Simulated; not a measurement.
Input file:

```
crystal:
  lattice:
    - [0.0, 2.7150196215, 2.7150196215]
    - [2.7150196215, 0.0, 2.7150196215]
    - [2.7150196215, 2.7150196215, 0.0]
  atoms:
    - { symbol: Cd, position: [0.0, 0.0, 0.0] }
    - { symbol: F, position: [0.25, 0.25, 0.25] }
    - { symbol: F, position: [0.75, 0.75, 0.75] }
basis:
  ecutwfc: 420
kpoints:
  mp_grid: { grid: [8, 8, 8] }
hamiltonian:
  xc: pbe
scf:
  occupations: { method: gaussian, width: 0.02 }
output:
  forces: true
  stress: true
  eigenvalues: true
  write_density: true
  write_potential: true
  elf: true
  volumetric_format: npy
relax:
  adjacent_minimum: "off"
  f_tol: 0.008
  max_steps: 50
  cell: { stress_tol: 0.08, p_target: 3.0 }
```

Launched as:

```sh
dft run input.yaml --threads 1 --pin off --max-ram 2560MiB --backend cpu --events-out ev --progress --plain --runs-dir out
```

Below, planes, directions and counts refer to the conventional cell (a = 5.43 Å, b = 5.43 Å, c = 5.43 Å, α = 90.00°, β = 90.00°, γ = 90.00°).

Space group Fm-3m; computed pressure about 3 GPa in this cell.

Computed with DFT PBE, scalar-relativistic, plane waves, PAW.

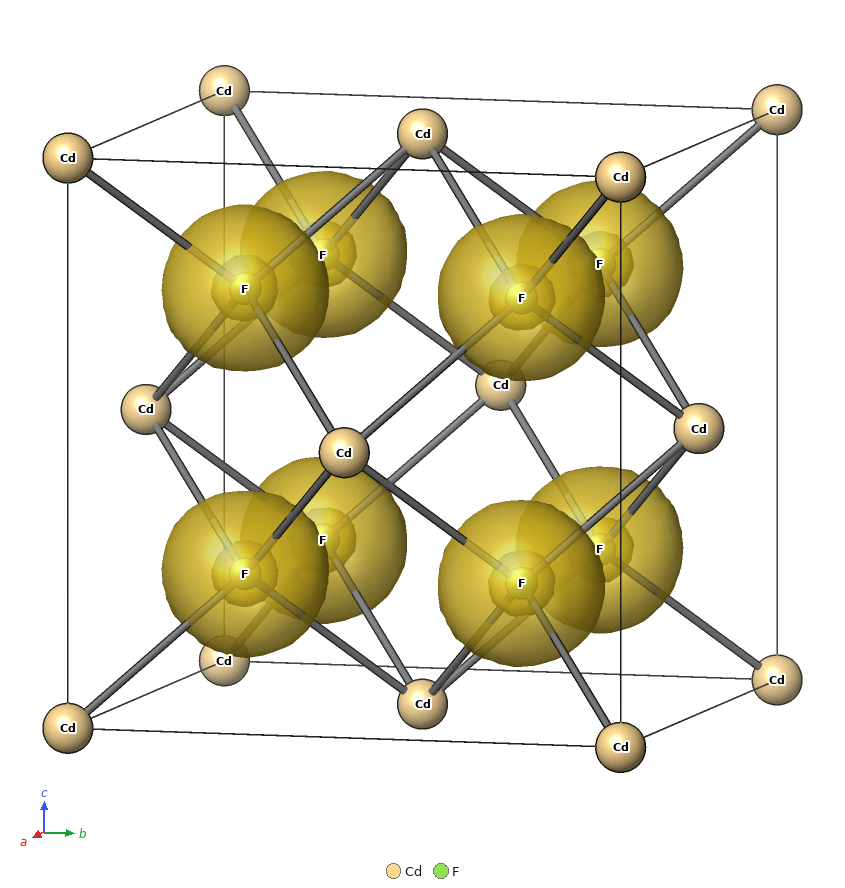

CdF2. Isosurface of the ELF at 0.7 (yellow), seen slightly off an axis. Core shells and regions of very low density are left out. Sticks mark near contacts.

In a PAW calculation such maps are meaningful between the atoms, not at the nuclei.

### Where are the electrons localised?

The surface consists of eight regions wrapped around F (the valence shell of each), counted in one cell of 12 atoms. Any copies at cell faces, edges or corners count once.

Values along some short contacts:
Cd–F (2.35 Å): the ELF peaks at about 0.80 in the valence shell of F, 0.6 Å from its nucleus, and drops to about 0.05 between the two atoms: no shared electron pair shows on this line.

Timing: the run behind this (3 atoms in its input) needed 4.8 s on one thread of Arm Neoverse V1, with a peak memory of 0.3 GiB. The host was shared with other jobs. The program was a development build.
